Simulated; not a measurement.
**In2Te3: one candidate structure**

Where does In2Te3 go from the start given, structure listed in a database for this formula (R-3m, No. 166)?

Method: DFT PBE, scalar-relativistic, plane waves, PAW.

**1. The starting structure**

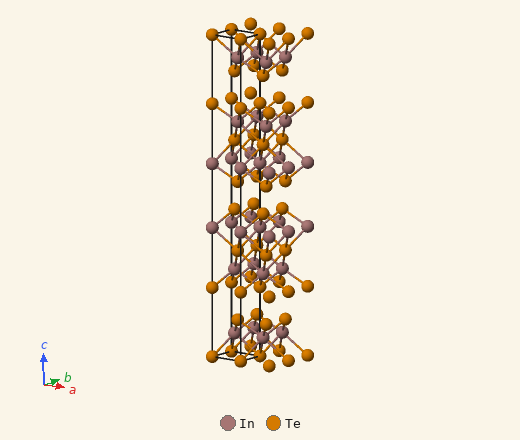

Start, viewed slightly off an axis; indium brown, tellurium orange. 2×2×1 cells are drawn. Atoms on the faces are drawn again on the opposite ones. The cell drawn here is the conventional one.

Structure file:

```cif
data_structure
_symmetry_space_group_name_H-M 'R-3m:H'
_symmetry_Int_Tables_number 166
_cell_length_a 4.3482
_cell_length_b 4.3482
_cell_length_c 29.3671
_cell_angle_alpha 90.000
_cell_angle_beta 90.000
_cell_angle_gamma 120.000
_cell_volume 480.85
loop_
_atom_site_label
_atom_site_type_symbol
_atom_site_symmetry_multiplicity
_atom_site_Wyckoff_symbol
_atom_site_fract_x
_atom_site_fract_y
_atom_site_fract_z
_atom_site_occupancy
In1 In 6 c 0.66667 0.33333 0.93263 1
Te1 Te 6 c 0.33333 0.66667 0.88115 1
Te2 Te 3 a 0.00000 0.00000 0.00000 1
```

**2. A first look at the start**

Input file input.yaml:

```yaml
crystal:
  lattice:
    - [2.1740986131, 1.2552164195, 9.7890239315]
    - [-2.1740986131, 1.2552164195, 9.7890239315]
    - [0.0, -2.5104328391, 9.7890239315]
  atoms:
    - { symbol: In, position: [0.599292, 0.599292, 0.599292] }
    - { symbol: In, position: [0.400708, 0.400708, 0.400708] }
    - { symbol: Te, position: [0.214486, 0.214486, 0.214486] }
    - { symbol: Te, position: [0.785514, 0.785514, 0.785514] }
    - { symbol: Te, position: [0.0, 0.0, 0.0] }
basis:
  ecutwfc: 420
kpoints:
  mp_grid: { grid: [6, 6, 6] }
hamiltonian:
  xc: pbe
scf:
  occupations: { method: gaussian, width: 0.1 }
  lower_state_search: "off"
output:
  forces: true
  stress: true
  eigenvalues: true
```

Launch:

```
> dft run input.yaml --threads 1 --pin off --max-ram 2560MiB --backend cpu --events-out ev --progress --plain --runs-dir out
```

The log of the run (excerpt; [...] marks lines left out):

```text
Warning: RAYON_NUM_THREADS=1 ignored (pool sized by the plan → 1); use --threads N
[...]
Pseudopotentials: kind: paw
Pseudopotential: In, paw, valence charge 13, recommended cutoff 420 eV (normal), In.paw
Pseudopotential: Te, paw, valence charge 16, recommended cutoff 420 eV (normal), Te.paw
Functional definition: PBE
[...]
Crystal: 5 atoms, lattice volume = 160.283 Å³
Basis set: ecut = 420 eV, 3171 PW (Γ), FFT grids on a1−a3, a2−a3, a3, exchange–correlation on 60×60×144 points (8 copies of the dense FFT grid, shifted against one another)
Bands: 45, of which v1, the nominal top of the filled ones, is band 37 counted from 1 (36 counted from 0)
Symmetry: 12 space group operations
Space group: R-3m (ITA 166), of the structure as read, at distance tolerance 5.4e-5 Å
k-points: 32 of 216
[...]
SCF iter   1: F=—  HF=-32136.788989 eV  |F-HF|=—  |Δ(HF+E_count)|=         —  Δρ=1.36e-3  dr2=7.45e-3  ethr=1.77e-3  ⟨swp⟩=7.3  Hψ=5788  notcnv=0  defer=8
[...]
SCF iter   7: F=-32136.783989 eV  HF=-32136.783989 eV  |F-HF|=7.64e-10  |Δ(HF+E_count)|=   2.10e-8  Δρ=9.04e-7  dr2=1.22e-9  ethr=1.35e-10  ⟨swp⟩=4.2  Hψ=4658  notcnv=0
[...]
SCF converged after 7 iterations
Free energy (F): -32136.783989 eV
[...]
E sigma→0 (E₀):  -32136.781161 eV
Entropy (-TS):   -0.005655 eV (-1.131 meV/atom)
Fermi energy:    8.184333 eV
[...]
--- Forces (eV/Å), atoms counted from 1 ---
  atom   1  In    -0.00000000    -0.00000000     0.02167312
  atom   2  In     0.00000000     0.00000000    -0.02167312
  atom   3  Te     0.00000000    -0.00000000     0.04681417
  atom   4  Te    -0.00000000     0.00000000    -0.04681417
  atom   5  Te     0.00000000     0.00000000     0.00000000
[...]
--- Stress (GPa, compression-positive) ---
       -0.141510       0.000000       0.000000
        0.000000      -0.141510       0.000000
        0.000000       0.000000      -0.402240
  P = ⅓ Tr σ = -0.2284 GPa (-2.284 kbar)
--- Band table (eV; the first three rows and the last of 32) ---
[...]
```

Wall time 17 s (1 thread of Arm Neoverse V1, shared host); peak memory 0.48 GiB.

From the probe: pressure -0.2 GPa, largest force 0.05 eV/Å, gap on this mesh none (metal). The gap decides the next run's mesh: 12×12×12 points.

**3. Relaxing cell and atoms**

Edit input.yaml of step 2 so:

```diff
@@ -14,3 +14,3 @@
 kpoints:
-  mp_grid: { grid: [6, 6, 6] }
+  mp_grid: { grid: [12, 12, 12] }
 hamiltonian:
@@ -19,3 +19,2 @@
   occupations: { method: gaussian, width: 0.1 }
-  lower_state_search: "off"
 output:
@@ -24 +23,6 @@
   eigenvalues: true
+relax:
+  adjacent_minimum: "off"
+  f_tol: 0.01
+  max_steps: 80
+  cell: { stress_tol: 0.05 }
```

Launch:

```
> dft run input.yaml --threads 1 --pin off --max-ram 2560MiB --backend cpu --events-out ev --progress --plain --runs-dir out
```

The log of the run:

```text
Warning: RAYON_NUM_THREADS=1 ignored (pool sized by the plan → 1); use --threads N
basis.fft_grid_basis auto: the FFT boxes are laid along the combinations [[1, 0, -1], [0, 1, -1], [0, 0, 1]] of the cell's own vectors, 4.348, 4.348 and 10.106 Å long. The dense box has 30×30×72 points. Along the cell's own vectors, as sized, it would have 72×72×72, 5.76 times as many. Of the 12 symmetry operations that the crystal satisfies within crystal.symmetry.tolerance (time reversal apart; of a slab, those that keep its plane) the dense box along the cell's own vectors carries 12, and the one as laid loses 8 of those. basis.fft_grid_basis: typed keeps the cell's own vectors: state it where this run's energies or levels are differenced outside the engine with another run's, or held beside a run that keeps those vectors.
Engine: dft, aarch64-unknown-linux-gnu
[... 4 set-up lines as earlier in the session ...]
  parameter kappa = 0.804
  parameter beta = 0.06672455060314922
  exchange = pbe_x(kappa = kappa, mu = beta*pi^2/3)
  correlation = pbe_c(beta = beta)
Crystal: 5 atoms, lattice volume = 160.283 Å³
Basis set: ecut = 420 eV, 3171 PW (Γ), FFT grids on a1−a3, a2−a3, a3, exchange–correlation on 60×60×144 points (8 copies of the dense FFT grid, shifted against one another)
Bands: 45, of which v1, the nominal top of the filled ones, is band 37 counted from 1 (36 counted from 0)
[... 2 set-up lines as earlier in the session ...]
k-points: 189 of 1728
Non-local potential: In, projectors of the file, l = 0: 2, l = 1: 2, l = 2: 2, l = 3: 2
Non-local potential: Te, projectors of the file, l = 0: 2, l = 1: 2, l = 2: 2, l = 3: 2
PAW form: soft (Blöchl's): semilocal exchange-correlation on the pseudo side does not see the compensation charge
PAW one-centre angular grid: In, 590 points (default); XC on 64 Gauss nodes
PAW one-centre angular grid: Te, 590 points (default); XC on 64 Gauss nodes
Initial density: superposition of atomic densities (neutral atoms: chi_scale 0, normalization atom), corrected by the library's trained network
Initial wavefunctions: pseudopotential atomic-orbital guess
Functional: x = pbe(κ = 0.804, μ = 0.2195149727645171), c = pbe(β = 0.06672455060314922)
SCF iter   1: F=—  HF=-32136.807027 eV  |F-HF|=—  |Δ(HF+E_count)|=         —  Δρ=1.35e-3  dr2=7.45e-3  ethr=1.77e-3  ⟨swp⟩=7.3  Hψ=34342  notcnv=0  defer=60
preconditioner: auto → LDOS  [metal: Δε(μ)=0.007 eV  Ē_g=12.789 eV  σ=0.100 eV  W_gap=0.04  n_scr=42 (ndim 8)  ℏωp=19.5 eV  f_vac=0.022  D(μ)=1.32/eV (n_scr^D=2)  β→1.0]
SCF iter   2: F=—  HF=-32136.803115 eV  |F-HF|=—  |Δ(HF+E_count)|=   3.91e-3  Δρ=1.06e-3  dr2=2.85e-3  ethr=1.01e-5  ⟨swp⟩=2.0  Hψ=16094  notcnv=0  defer=111
SCF iter   3: F=—  HF=-32136.802189 eV  |F-HF|=—  |Δ(HF+E_count)|=   9.26e-4  Δρ=2.23e-4  dr2=1.94e-4  ethr=3.85e-6  ⟨swp⟩=2.4  Hψ=13698  notcnv=0  defer=111
SCF iter   4: F=—  HF=-32136.802161 eV  |F-HF|=—  |Δ(HF+E_count)|=   2.78e-5  Δρ=7.33e-5  dr2=7.84e-6  ethr=2.62e-7  ⟨swp⟩=2.0  Hψ=14108  notcnv=0  defer=111
SCF iter   5: F=—  HF=-32136.802156 eV  |F-HF|=—  |Δ(HF+E_count)|=   5.06e-6  Δρ=1.41e-5  dr2=2.60e-7  ethr=1.06e-8  ⟨swp⟩=2.0  Hψ=14115  notcnv=0  defer=111
SCF iter   6: F=-32136.802156 eV  HF=-32136.802156 eV  |F-HF|=3.08e-8  |Δ(HF+E_count)|=   3.86e-7  Δρ=5.48e-6  dr2=5.82e-8  ethr=1.35e-10  ⟨swp⟩=10.8  Hψ=43370  notcnv=0
SCF 1 converged in 6 iterations: F = -32136.802156 eV  dr2 = 5.82e-8
relax step   1: F+E_penalty+E_count = -32136.80215613 eV  Δ(F+E_penalty+E_count) = +0.000e0 eV  max|allowed force component| = 3.182e-2 eV/Å  Δτ_max = 0.0000 Å  P = -0.270 GPa  Ω = 160.283 Å³  (6 SCF iters, dr2 threshold 1.00e-7 eV, accepted)
Crystal: 5 atoms, lattice volume = 159.457 Å³
Basis set: ecut = 420 eV, 3147 PW (Γ), FFT grids on a1−a3, a2−a3, a3, exchange–correlation on 60×60×144 points (8 copies of the dense FFT grid, shifted against one another)
Initial density: handed on by an earlier stage of this run
Initial wavefunctions: those handed on with the density
iter 1 solved again at ethr=1.86e-6 eV; its pass at ethr=3.10e-3 eV (dr2=1.38e-3 eV) is discarded
SCF iter   1: F=—  HF=-32136.802895 eV  |F-HF|=—  |Δ(HF+E_count)|=         —  Δρ=1.18e-3  dr2=1.30e-3  ethr=1.86e-6  ⟨swp⟩=2.9  Hψ=40629  notcnv=0
preconditioner: auto → LDOS  [metal: Δε(μ)=0.006 eV  Ē_g=12.816 eV  σ=0.100 eV  W_gap=0.03  n_scr=42 (ndim 8)  ℏωp=19.5 eV  f_vac=0.021  D(μ)=1.33/eV (n_scr^D=2)  β→1.0]
SCF iter   2: F=—  HF=-32136.802800 eV  |F-HF|=—  |Δ(HF+E_count)|=   9.55e-5  Δρ=6.18e-4  dr2=6.75e-4  ethr=1.75e-6  ⟨swp⟩=2.0  Hψ=14567  notcnv=0
SCF iter   3: F=—  HF=-32136.802533 eV  |F-HF|=—  |Δ(HF+E_count)|=   2.67e-4  Δρ=1.39e-4  dr2=3.32e-5  ethr=9.12e-7  ⟨swp⟩=2.0  Hψ=12847  notcnv=0
SCF iter   4: F=—  HF=-32136.802522 eV  |F-HF|=—  |Δ(HF+E_count)|=   1.09e-5  Δρ=2.34e-5  dr2=1.07e-6  ethr=4.48e-8  ⟨swp⟩=2.0  Hψ=12671  notcnv=0
SCF iter   5: F=-32136.802522 eV  HF=-32136.802522 eV  |F-HF|=7.23e-9  |Δ(HF+E_count)|=   3.45e-8  Δρ=6.80e-6  dr2=6.67e-8  ethr=4.29e-10  ⟨swp⟩=7.5  Hψ=37552  notcnv=0
SCF 2 converged in 5 iterations: F = -32136.802522 eV  dr2 = 6.67e-8
relax step   2: F+E_penalty+E_count = -32136.80252206 eV  Δ(F+E_penalty+E_count) = -3.659e-4 eV  max|allowed force component| = 3.988e-2 eV/Å  Δτ_max = 0.0236 Å  P = +0.097 GPa  Ω = 159.457 Å³  energy of the carried Pulay correction = +1.653e-4 eV  (5 SCF iters, dr2 threshold 3.17e-7 eV, accepted)
Crystal: 5 atoms, lattice volume = 159.204 Å³
iter 1 solved again at ethr=9.63e-7 eV; its pass at ethr=3.10e-3 eV (dr2=7.12e-4 eV) is discarded
SCF iter   1: F=—  HF=-32136.803867 eV  |F-HF|=—  |Δ(HF+E_count)|=         —  Δρ=8.37e-4  dr2=7.41e-4  ethr=9.63e-7  ⟨swp⟩=3.7  Hψ=41302  notcnv=0
preconditioner: auto → LDOS  [metal: Δε(μ)=0.014 eV  Ē_g=12.806 eV  σ=0.100 eV  W_gap=0.08  n_scr=42 (ndim 8)  ℏωp=19.5 eV  f_vac=0.020  D(μ)=1.29/eV (n_scr^D=2)  β→1.0]
SCF iter   2: F=—  HF=-32136.803858 eV  |F-HF|=—  |Δ(HF+E_count)|=   8.94e-6  Δρ=4.75e-4  dr2=4.64e-4  ethr=9.63e-7  ⟨swp⟩=2.0  Hψ=14570  notcnv=0
SCF iter   3: F=—  HF=-32136.803688 eV  |F-HF|=—  |Δ(HF+E_count)|=   1.70e-4  Δρ=1.00e-4  dr2=1.92e-5  ethr=6.26e-7  ⟨swp⟩=2.0  Hψ=14563  notcnv=0
SCF iter   4: F=—  HF=-32136.803677 eV  |F-HF|=—  |Δ(HF+E_count)|=   1.04e-5  Δρ=1.70e-5  dr2=4.80e-7  ethr=2.59e-8  ⟨swp⟩=2.0  Hψ=14567  notcnv=0
SCF iter   5: F=-32136.803677 eV  HF=-32136.803677 eV  |F-HF|=1.06e-8  |Δ(HF+E_count)|=   5.09e-8  Δρ=4.99e-6  dr2=4.55e-8  ethr=1.77e-10  ⟨swp⟩=7.0  Hψ=36447  notcnv=0
SCF 3 converged in 5 iterations: F = -32136.803677 eV  dr2 = 4.55e-8
relax step   3: F+E_penalty+E_count = -32136.80367741 eV  Δ(F+E_penalty+E_count) = -1.155e-3 eV  max|allowed force component| = 5.642e-3 eV/Å  Δτ_max = 0.0201 Å  P = +0.023 GPa  Ω = 159.204 Å³  energy of the carried Pulay correction = +2.162e-4 eV  (5 SCF iters, dr2 threshold 1.31e-7 eV, accepted)
Initial wavefunctions: pseudopotential atomic-orbital guess (no wavefunctions were taken with the density)
iter 1 solved again at ethr=4.13e-7 eV; its pass at ethr=3.10e-3 eV (dr2=3.06e-4 eV) is discarded
SCF iter   1: F=—  HF=-32136.803459 eV  |F-HF|=—  |Δ(HF+E_count)|=         —  Δρ=1.09e-5  dr2=7.17e-8  ethr=4.13e-7  ⟨swp⟩=3.0  Hψ=56340  notcnv=0
eigensolver tolerance schedule: the retry pair's looser diagonalisation over-reported the residual by 4260.69 of it (diagonalisation noise at 1.31 of the residual, at the tolerance the schedule requests for it); recorded, not acted on — ethr = c·dr2/N_el stays at c = 1.0e-1
preconditioner: auto → LDOS  [metal: Δε(μ)=0.010 eV  Ē_g=12.806 eV  σ=0.100 eV  W_gap=0.06  n_scr=42 (ndim 8)  ℏωp=19.5 eV  f_vac=0.020  D(μ)=1.29/eV (n_scr^D=2)  β→1.0]
SCF iter   2: F=—  HF=-32136.803456 eV  |F-HF|=—  |Δ(HF+E_count)|=   2.59e-6  Δρ=5.46e-6  dr2=6.25e-8  ethr=9.69e-11  ⟨swp⟩=3.2  Hψ=17703  notcnv=0
SCF iter   3: F=—  HF=-32136.803456 eV  |F-HF|=—  |Δ(HF+E_count)|=   2.11e-8  Δρ=1.19e-6  dr2=2.62e-9  ethr=8.45e-11  ⟨swp⟩=2.0  Hψ=12665  notcnv=0
SCF iter   4: F=—  HF=-32136.803456 eV  |F-HF|=—  |Δ(HF+E_count)|=  2.18e-11  Δρ=3.17e-7  dr2=2.39e-10  ethr=3.53e-12  ⟨swp⟩=2.0  Hψ=14568  notcnv=0
SCF iter   5: F=-32136.803456 eV  HF=-32136.803456 eV  |F-HF|=0.00e0  |Δ(HF+E_count)|=  6.18e-11  Δρ=5.75e-8  dr2=5.13e-12  ethr=1.00e-12  ⟨swp⟩=7.1  Hψ=35146  notcnv=0
SCF 4 converged in 5 iterations: F = -32136.803456 eV  dr2 = 5.13e-12
relax step   4: F+E_penalty+E_count = -32136.80345630 eV  Δ(F+E_penalty+E_count) = +2.211e-4 eV  max|allowed force component| = 5.562e-3 eV/Å  Δτ_max = 0.0000 Å  P = +0.023 GPa  Ω = 159.204 Å³  stress off target by 2.92e-2 GPa  SCF on the basis re-selected at this cell (its energy is not comparable with the rows above)  (5 SCF iters)
basis re-selected at this cell: Δ(F+E_penalty+E_count) = +2.211e-4 eV, ΔP = +0.000 GPa vs the last step (what re-selecting the basis moved, of the pressure what is left beyond the Pulay correction that the steps carried, after the strain that the cell walked since its last selection, with what the two solves' SCF thresholds leave and, on support functions, any second-order correction that the steps lacked; it is no measure of the basis error at this ecutwfc). This SCF's stress stands 2.92e-2 GPa from its target on what of the cell is left free (relax.cell.stress_tol is 5.00e-2 GPa) and its largest allowed force component is 5.56e-3 eV/Å (relax.f_tol is 1.00e-2 eV/Å): within both
SCF converged after 5 iterations
Free energy (F): -32136.803456 eV
Harris-Foulkes:  -32136.803456 eV  (|F-HF|=0.00e0)
Internal energy: -32136.796990 eV  (E = F + TS)
E sigma→0 (E₀):  -32136.800223 eV
Entropy (-TS):   -0.006466 eV (-1.293 meV/atom)
Fermi energy:    8.298423 eV
--- Per-component energies (eV) ---
  E_band       = -874.890867
  E_kinetic    = 1024.636165
  E_local      = -6249.782541  (includes V_loc(G=0)·N_el)
  E_nonlocal   = -195.603026
  E_hartree    = 3401.476751
  E_xc         = -801.620910
  E_vxc        = -508.600832  (∫ρ·V_xc dr)
  E_paw        = -22298.040135  (= ΣΔE_a)
  E_vpaw       = -1748.493570  (= ΣTr[D̂ρ^β])
  E_aug_tail   = -0.000471  (compensation charges beyond the density's cutoff)
  E_ewald      = -7017.862822
  E_smearing   = -0.006466  (= −TS)
  E_closure    = -0.000000  (closes the sum)
  Σ components = -32136.803456   (vs F -32136.803456, Δ=0.00e0)
--- Forces (eV/Å), atoms counted from 1 ---
  atom   1  In     0.00000000    -0.00000000     0.00556191
  atom   2  In     0.00000000     0.00000000    -0.00556191
  atom   3  Te     0.00000000     0.00000000    -0.00226033
  atom   4  Te     0.00000000    -0.00000000     0.00226033
  atom   5  Te    -0.00000000     0.00000000     0.00000000
  max |Σ_I F_I| component: 2.89e-19 eV/Å
--- Stress (GPa, compression-positive) ---
        0.029158       0.000000       0.000000
        0.000000       0.029158       0.000000
        0.000000       0.000000       0.010909
  P = ⅓ Tr σ = 0.0231 GPa (0.231 kbar)
--- Band table (eV; the first three rows and the last of 189) ---
  k-point 0: bands = ["-28.1106", "-28.1106", "-28.1012", "-28.1012", "-28.0974", "-28.0271", "-28.0271", "-28.0243", "-28.0236", "-28.0220", "-28.0220", "-28.0202", "-28.0202", "-28.0189", "-28.0189", "-6.1353", "-6.1353", "-6.1275", "-6.1275", "-6.1006", "-6.0985", "-6.0740", "-6.0740", "-6.0685", "-6.0685", "-3.5679", "-2.6252", "-2.5654", "3.2983", "4.1649", "7.4846", "7.4846", "7.5483", "7.5483", "7.9554", "7.9554", "8.2841", "8.5438", "10.5528", "10.6804", "11.5321", "11.5321", "12.2565", "13.0119", "13.0119"]
  k-point 1: bands = ["-28.1106", "-28.1105", "-28.1012", "-28.1012", "-28.0973", "-28.0271", "-28.0271", "-28.0242", "-28.0236", "-28.0220", "-28.0219", "-28.0202", "-28.0201", "-28.0189", "-28.0188", "-6.1443", "-6.1342", "-6.1338", "-6.1264", "-6.0982", "-6.0962", "-6.0745", "-6.0730", "-6.0695", "-6.0676", "-3.5153", "-2.6008", "-2.5000", "3.2954", "4.1670", "6.8544", "7.1866", "7.1923", "7.4691", "7.7482", "7.8227", "8.4388", "9.1924", "10.1759", "11.0749", "11.6543", "11.7751", "12.6980", "12.9232", "13.0034"]
  k-point 2: bands = ["-28.1106", "-28.1103", "-28.1013", "-28.1012", "-28.0972", "-28.0271", "-28.0271", "-28.0239", "-28.0238", "-28.0220", "-28.0219", "-28.0201", "-28.0198", "-28.0189", "-28.0187", "-6.1675", "-6.1501", "-6.1316", "-6.1236", "-6.0932", "-6.0915", "-6.0755", "-6.0714", "-6.0697", "-6.0646", "-3.3616", "-2.5033", "-2.3461", "3.2519", "4.1291", "6.0949", "6.3444", "6.8092", "6.8443", "7.4176", "7.9400", "8.4956", "9.4391", "9.9854", "11.5977", "12.2498", "12.3051", "12.3884", "13.0043", "13.5205"]
  k-point 188: bands = ["-28.1106", "-28.1106", "-28.1012", "-28.1012", "-28.0974", "-28.0271", "-28.0271", "-28.0243", "-28.0236", "-28.0219", "-28.0219", "-28.0202", "-28.0202", "-28.0189", "-28.0189", "-6.1353", "-6.1353", "-6.1275", "-6.1275", "-6.1003", "-6.0988", "-6.0740", "-6.0740", "-6.0685", "-6.0685", "-3.3300", "-3.2516", "-2.1157", "2.6651", "5.4162", "6.7109", "7.4420", "7.4420", "7.6688", "7.6688", "7.8578", "7.8578", "9.8033", "10.0497", "10.7557", "11.8365", "11.8365", "12.5765", "12.5765", "12.6117"]
--- Relaxed structure (3 steps of the walk, 3 accepted, 1 SCFs on fresh bases) ---
  F+E_penalty+E_count = -32136.80345630 eV   max|allowed force component| = 5.562e-3 eV/Å   (the final SCF, on the basis selected at the relaxed cell)
  cell:  # Å, volume = 159.2038 Å³
    - [2.1709131083440236, 1.2533772674731054, 9.751643077181692]
    - [-2.1709131083440236, 1.2533772674731054, 9.751643077181692]
    - [3.352219857708989e-34, -2.5067545349960207, 9.75164307717529]
  atoms:
    - { symbol: In, position: [0.5995385827885024, 0.5995385827885024, 0.5995385827885025] }
    - { symbol: In, position: [0.40046141721149786, 0.40046141721149786, 0.40046141721149797] }
    - { symbol: Te, position: [0.2146060389289105, 0.2146060389289105, 0.21460603892891056] }
    - { symbol: Te, position: [0.7853939610710896, 0.7853939610710896, 0.7853939610710897] }
    - { symbol: Te, position: [7.088443089449508e-20, 7.08844308944951e-20, 7.088443089258051e-20] }
```

Wall time 6.9 min (1 thread of Arm Neoverse V1, shared host); peak memory 1.1 GiB.

The steps of the relaxation:

| step | energy from step 1 (eV/cell) | largest force component (eV/Å) | pressure (GPa) | volume (Å³) |
| --- | --- | --- | --- | --- |
| 1 | 0.0000 | 0.0318 | -0.27 | 160.28 |
| 2 | -0.0004 | 0.0399 | 0.10 | 159.46 |
| 3 | -0.0015 | 0.0056 | 0.02 | 159.20 |
| 4 | -0.0013 | 0.0056 | 0.02 | 159.20 |

Step 1 is the start. Step 4 repeats the geometry before it on a plane-wave basis chosen anew for that cell, so its energy need not be comparable with the rows above.

Lengths and angles in the start's conventional setting:

|  | before | after | change |
| --- | --- | --- | --- |
| a (Å) | 4.348 | 4.342 | -0.1 % |
| b (Å) | 4.348 | 4.342 | -0.1 % |
| c (Å) | 29.367 | 29.255 | -0.4 % |
| volume (Å³/atom) | 32.06 | 31.84 | -0.7 % |
| shortest distance (Å) | 2.930 | 2.926 | -0.1 % |
| space group (0.01 Å) | R-3m | R-3m | same |

Forces and stress were held to the start's 12 operations: a distortion of lower symmetry was not tested.

[end of part 1 of 2]
